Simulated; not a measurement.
# Geometry relaxation of InP (part 2 of 2)

InP (2 atoms in the cell); DFT r2SCAN, scalar-relativistic, plane waves, PAW, no spin polarisation; cutoff 500 eV, 8×8×8 k-mesh, Gaussian smearing of 0.02 eV. The structure derives from an entry of the Crystallography Open Database.

Geometry of the input (Å; fractional positions):
```
0.0000  -2.9305  -2.9305
2.9305  0.0000  -2.9305
2.9305  -2.9305  0.0000
P  0.5000  0.5000  0.5000
In 0.7500  0.7500  0.7500
```

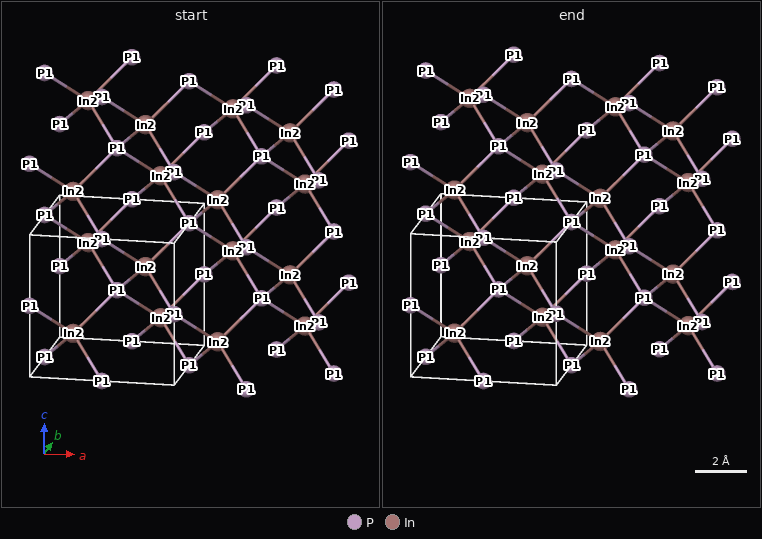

Before (left) and after (right) the relaxation, at one scale (ball-and-stick view of the cell 4 times as large as that of the calculation, set on its symmetry axes, repeated 2 × 1 × 2, seen slightly off an axis). The atoms keep their places relative to the cell (all moves are under 0.005 Å). The volume changes by +2.4 %, with a = b = c 5.861 → 5.907 Å (+0.8 %). Distances before and after: P1–In2 2.538 → 2.558 Å. The space group stays F-43m (No. 216). After 2 geometry steps the energy has fallen by 6.0 meV per cell of the calculation. All forces vanish by symmetry, so only the cell relaxes. The pressure goes from 1.68 to −0.01 GPa. A last SCF at the same geometry on a re-selected plane-wave basis shifts the energy by −0.1 meV per cell of the calculation. (Atoms are counted from 1 in the order of the input.)

```
basis re-selected at this cell: Δ(F+E_penalty+E_count) = -1.148e-4 eV, ΔP = +0.002 GPa vs the last step (what re-selecting the basis moved, of the pressure what is left beyond the Pulay correction that the steps carried, after the strain that the cell walked since its last selection, with what the two solves' SCF thresholds leave and, on support functions, any second-order correction that the steps lacked; it is no measure of the basis error at this ecutwfc). This SCF's stress stands 1.13e-2 GPa from its target on what of the cell is left free (relax.cell.stress_tol is 5.00e-2 GPa) and its largest allowed force component is 8.79e-17 eV/Å (relax.f_tol is 5.00e-3 eV/Å): within both
SCF converged after 4 iterations
Free energy (F): -6371.738031 eV
Harris-Foulkes:  -6371.738031 eV  (|F-HF|=8.19e-12)
Internal energy: -6371.738031 eV  (E = F + TS)
E sigma→0 (E₀):  -6371.738031 eV
Fermi energy:    7.035709 eV
--- Per-component energies (eV) ---
  E_band       = -66.019647
  E_kinetic    = 312.659051
  E_local      = -1413.855405  (includes V_loc(G=0)·N_el)
  E_nonlocal   = 401.509692
  E_hartree    = 558.384827
  E_xc         = -258.755641
  E_vxc        = -170.897172  (∫ρ·V_xc dr)
  E_paw        = -4761.381352  (= ΣΔE_a)
  E_vpaw       = -322.417127  (= ΣTr[D̂ρ^β])
  E_aug_tail   = 0.000008  (compensation charges beyond the density's cutoff)
  E_vtau       = 10.211736  (kinetic-family band-sum trace: ∫τ·v_τ [+ j·A + Jᵃ·Aᵃ] dr)
  E_ewald      = -1211.173914
  E_core_change = 0.874704  (= ΣΔE_core)
  E_smearing   = -0.000000  (= −TS)
  E_closure    = 0.000000  (closes the sum)
  Σ components = -6371.738031   (vs F -6371.738031, Δ=0.00e0)
--- Forces (eV/Å), atoms counted from 1 ---
  atom   1  P      0.00000000     0.00000000     0.00000000
  atom   2  In    -0.00000000    -0.00000000    -0.00000000
  max |Σ_I F_I| component: 1.85e-17 eV/Å
--- Stress (GPa, compression-positive) ---
       -0.011346      -0.000000       0.000000
       -0.000000      -0.011346       0.000000
       -0.000000       0.000000      -0.011346
  P = ⅓ Tr σ = -0.0113 GPa (-0.113 kbar)
--- Band table (eV; the first three rows and the last of 29) ---
  k-point 0: bands = ["-8.1404", "-8.1404", "-8.1404", "-7.9845", "-7.9845", "-5.3137", "6.5217", "6.5217", "6.5217", "7.5493", "10.9477", "10.9477", "10.9477"]
  k-point 1: bands = ["-8.1595", "-8.1330", "-8.1330", "-7.9843", "-7.9843", "-5.1328", "5.0248", "6.3377", "6.3377", "8.4586", "11.0964", "11.2274", "11.2274"]
  k-point 2: bands = ["-8.2031", "-8.1172", "-8.1172", "-7.9817", "-7.9817", "-4.6298", "3.0832", "5.9668", "5.9668", "8.6209", "11.6544", "11.6544", "12.2007"]
  k-point 28: bands = ["-8.2953", "-8.0790", "-8.0444", "-8.0040", "-7.9693", "-2.8675", "0.9078", "3.5612", "3.6264", "11.0924", "11.2087", "12.4958", "13.0962"]
--- Relaxed structure (3 steps of the walk, 3 accepted, 1 SCFs on fresh bases) ---
  F+E_penalty+E_count = -6371.73803090 eV   max|allowed force component| = 8.789e-17 eV/Å   (the final SCF, on the basis selected at the relaxed cell)
  cell:  # Å, volume = 51.5313 Å³
    - [3.006269499408398e-33, -2.953568923923307, -2.953568923923307]
    - [2.953568923923307, -1.0853142430067606e-32, -2.953568923923307]
    - [2.953568923923307, -2.953568923923307, -1.2942244963554797e-32]
  atoms:
    - { symbol: P, position: [0.49999999999999994, 0.49999999999999994, 0.49999999999999994] }
    - { symbol: In, position: [0.75, 0.75, 0.75] }
```

### Trajectory as extended XYZ (Å, eV, eV/Å), 4 frames, from step=1 to step=4
```
2
Lattice="0.0000 -2.9305 -2.9305 2.9305 0.0000 -2.9305 2.9305 -2.9305 0.0000" Properties=species:S:1:pos:R:3:forces:R:3 step=1 energy=-6371.73192 pressure_GPa=1.68
P     2.9305   -2.9305   -2.9305    0.0000   0.0000   0.0000
In    4.3957   -4.3957   -4.3957    0.0000   0.0000   0.0000
2
Lattice="0.0000 -2.9581 -2.9581 2.9581 0.0000 -2.9581 2.9581 -2.9581 0.0000" Properties=species:S:1:pos:R:3:forces:R:3 step=2 energy=-6371.73764 pressure_GPa=-0.33
P     2.9581   -2.9581   -2.9581    0.0000   0.0000   0.0000
In    4.4372   -4.4372   -4.4372    0.0000   0.0000   0.0000
2
Lattice="0.0000 -2.9536 -2.9536 2.9536 0.0000 -2.9536 2.9536 -2.9536 0.0000" Properties=species:S:1:pos:R:3:forces:R:3 step=3 energy=-6371.73792 pressure_GPa=-0.01
P     2.9536   -2.9536   -2.9536    0.0000   0.0000   0.0000
In    4.4304   -4.4304   -4.4304    0.0000   0.0000   0.0000
2
Lattice="0.0000 -2.9536 -2.9536 2.9536 0.0000 -2.9536 2.9536 -2.9536 0.0000" Properties=species:S:1:pos:R:3:forces:R:3 step=4 energy=-6371.73803 pressure_GPa=-0.01
P     2.9536   -2.9536   -2.9536    0.0000   0.0000   0.0000
In    4.4304   -4.4304   -4.4304    0.0000   0.0000   0.0000
```

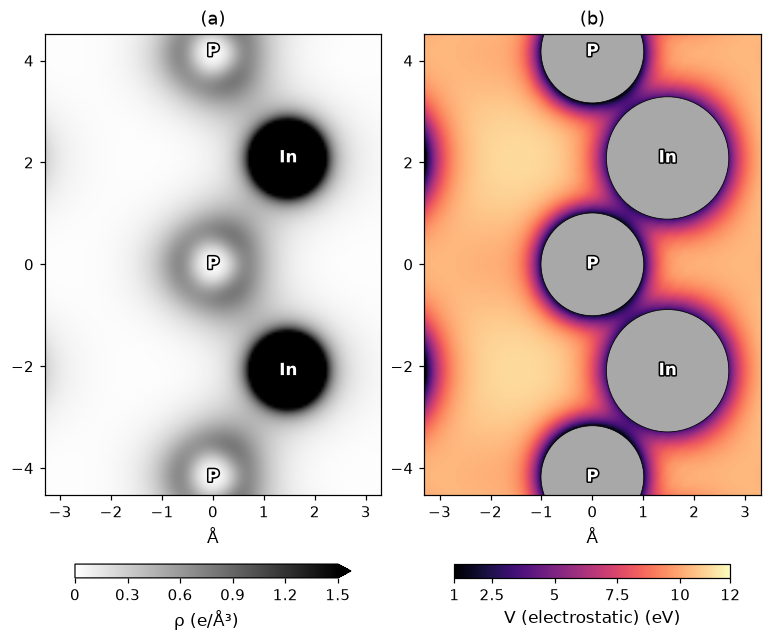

(a) valence pseudo-density; (b) electrostatic potential (local pseudopotential plus Hartree) felt by an electron on the (110) plane of the conventional cell. Grey discs, where drawn, cover atomic cores. Atoms in the plane: P and In. In–P (2.56 Å): the density is about 0.45 e/Å³ at the midpoint. Away from the nuclei the density in this plane falls to 0.01 e/Å³ at its lowest. Outside the cores the potential energy rises away from the atoms and is highest about 2.5 Å from the nearest atoms; outside the discs it spans about 10 eV, and its zero is arbitrary. The plotted fields are those of the smooth pseudo-waves, so they aren't physical inside the PAW spheres.

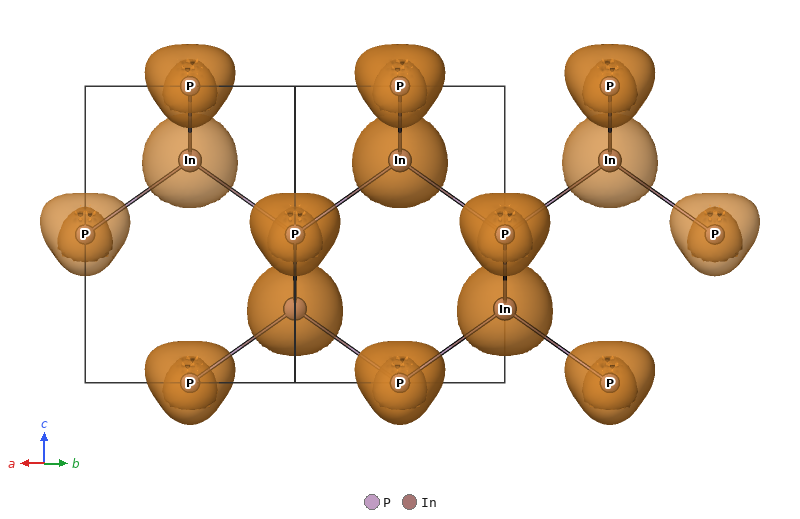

Isosurface of the valence charge density (pseudo) at 0.6 e/Å³ (orange), seen along [110]. Sticks mark near contacts. The outline is the cell set on symmetry axes. At this value the density breaks into separate islands; it holds about 60 % of the electrons treated as valence (semicore included). It is pinched off along the In–P (2.56 Å) contacts. On the grid the lowest density along these lines, outside the cores, is 0.44 e/Å³ (In–P, 2.56 Å).

### Key numbers

| quantity | value |
| --- | --- |
| outcome | converged |
| space group (tolerance 0.01 Å) | F-43m (216) |
| electrons treated | 18 |
| free energy | −6371.7380 eV |
| Fermi energy | 7.036 eV |
| gap on the k-point mesh | 1.03 eV |
| pressure | −0.01 GPa |
| final volume | 51.53 Å³ |
| largest force (length of the vector) at the end | under 0.001 eV/Å |
| final cell | a = 4.177 Å, b = 4.177 Å, c = 4.177 Å, α = 60.00°, β = 60.00°, γ = 60.00° |
| wall time | 26 s (CPU time 48 s) |
| peak memory | 0.52 GiB |
